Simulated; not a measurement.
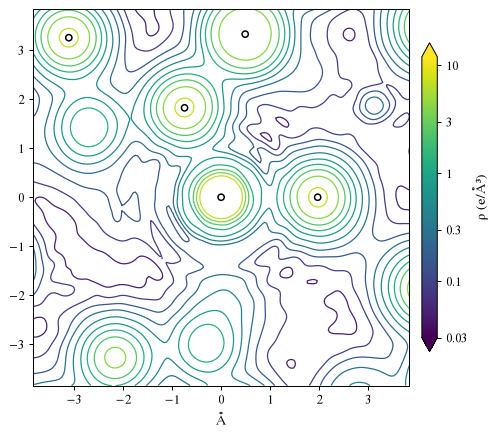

A point defect in LiNbO3, in a 40-site supercell (partly relaxed, largest force 0.09 eV/Å): valence pseudo-density, on a plane through the defect site (centre) and two of its neighbours; periodic copies of the defect may show near the edges. Circles mark nuclei.

Host space group R-3c; k mesh 3×3×3, Gaussian smearing of 0.05 eV; spin-polarised. The whole host distorts in the relaxation (its database cell isn't a minimum at this level), so more than the defect changes. Periodic copies of the defect are only 7.4 Å apart, so its states may overlap. The defect started at one place with small seeded moments; other sites and spin states weren't tried.

Method: DFT PBE, scalar-relativistic, plane waves, PAW.

Q: Which defect is it: interstitial Li, a lithium vacancy or Zn on a lithium site?

A: Zn on a lithium site: the site holds an atom whose density differs from that of its host twins. Counted by group (filled d shells left out), the cell holds 1 valence electron more than the perfect one, and no moment. The electron count is odd, yet no moment remains: both spins share partly filled bands (by smearing, or filled at some k-points only), which isn't shown to be the ground state.

Of two timed runs behind this (inputs of 40 atoms), the shorter took 6.8 s of wall time and the longer 3.5 min, on 4 threads of Intel Xeon Platinum 8488C (Sapphire Rapids). Launch command: `dft run input.yaml --threads 4 --pin off --max-ram 10240MiB --backend cpu --events-out ev --progress --plain --runs-dir out`. The machines were shared, so the times are rough. The program was a development build.
